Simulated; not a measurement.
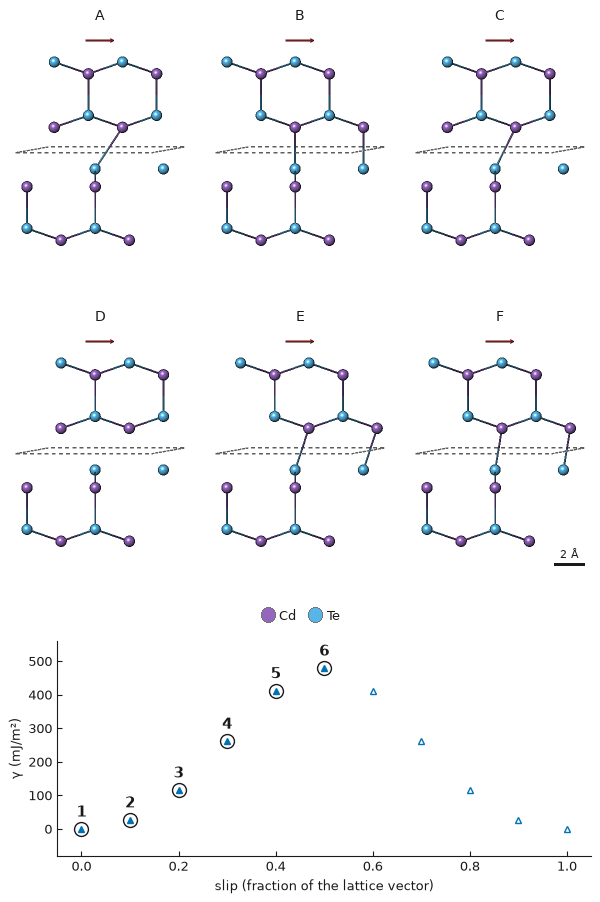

Solid CdTe (F-43m): the crystal above a cut along the (1 −1 1) plane of the conventional cell (between a plane of Te below and one of Cd above, 2.87 Å apart) is slid rigidly by fractions of an in-plane lattice vector 4.68 Å long (a generalised stacking fault). One cut stands in each cell, which starts 11.5 Å high; nothing is relaxed, and the dashed outline marks the cut, the arrow on top the direction of slip. The frames are shuffled; the numbered points of the plot belong to them. Hollow markers are points alike by symmetry, not computed again. The picture is a ball-and-stick view of the layers on both sides of the cut, seen from the side, nearly along the cut plane.

Theory: DFT PBE, scalar-relativistic, plane waves, PAW. Settings: plane-wave cutoff 420 eV; k-point mesh 8 × 8 × 3; occupations gaussian; smearing width 0.05 eV; no spin polarisation. Energies (free energies at the smearing named) are counted from the relaxed crystal.

> Match the frames to the points.

Point 1 is frame B (the slip 0.00, 0 mJ/m²); 2 is frame F (the slip 0.10, 27 mJ/m²); 3 is frame E (the slip 0.20, 116 mJ/m²); 4 is frame C (the slip 0.30, 262 mJ/m²); 5 is frame A (the slip 0.40, 412 mJ/m²); 6 is frame D (the slip 0.50, 480 mJ/m²). The curve starts and ends at zero, since a full lattice vector restores the crystal. Its highest computed point is 480 mJ/m² at slip 0.50, which the unstable stacking-fault energy of this rigid path equals or slightly exceeds. No local minimum shows among the points, so there is no metastable fault on this line. The path is symmetric about half-way. Relaxation across the fault would lower the values.

Time and hardware: 6 of the runs behind this (PBE single point; inputs of 6 atoms) took 16 to 80 s of wall time each (median 70 s), on 2 threads of AMD EPYC 7R43 (Zen 3). Launch command: `dft run input.yaml --threads 2 --pin off --max-ram 5120MiB --backend cpu --events-out ev --progress --plain --runs-dir out`. The hosts were shared, and the program was a development build.
